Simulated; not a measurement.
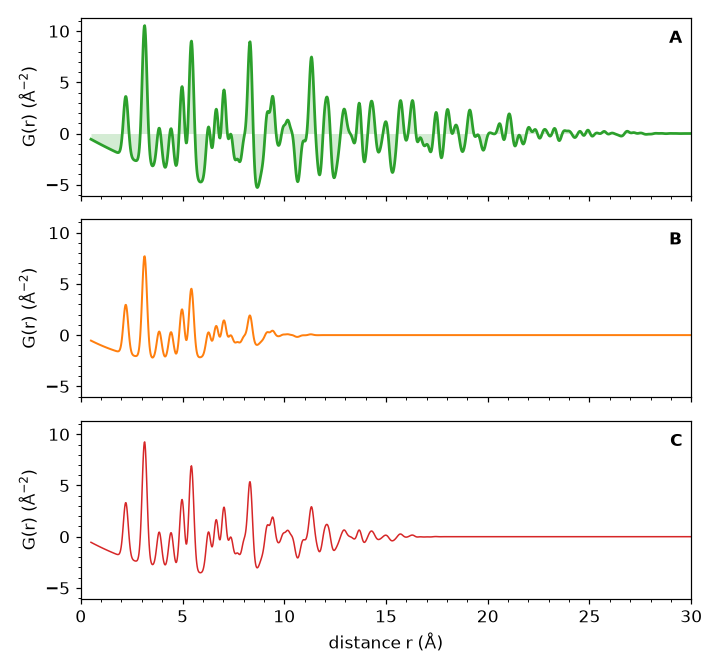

Computed X-ray G(r), with each pair weighted by the product of the atomic numbers (X-ray weights at Q = 0) and a uniform peak width σ = 0.12 Å, for spherical particles of MnO with the bulk structure: the bulk G(r) is multiplied by the envelope of a sphere of diameter D, 1 − 3r/2D + r³/2D³, with no surface relaxation. The number density is 0.091 atoms per Å³. It is based on the input geometry of an electronic-structure calculation (not necessarily at equilibrium).

The diameters are 12, 18 and 30 Å. Which curve belongs to which?

Answer. curve A: 30 Å; curve B: 12 Å; curve C: 18 Å. The smaller the particle, the sooner the oscillations die out.

Cost: the run behind this (4 atoms in its input) took 27 s of wall time on 4 threads of Arm Neoverse V1, with a peak memory of 0.96 GiB. The host was shared, so the time is rough. The program was a development build.
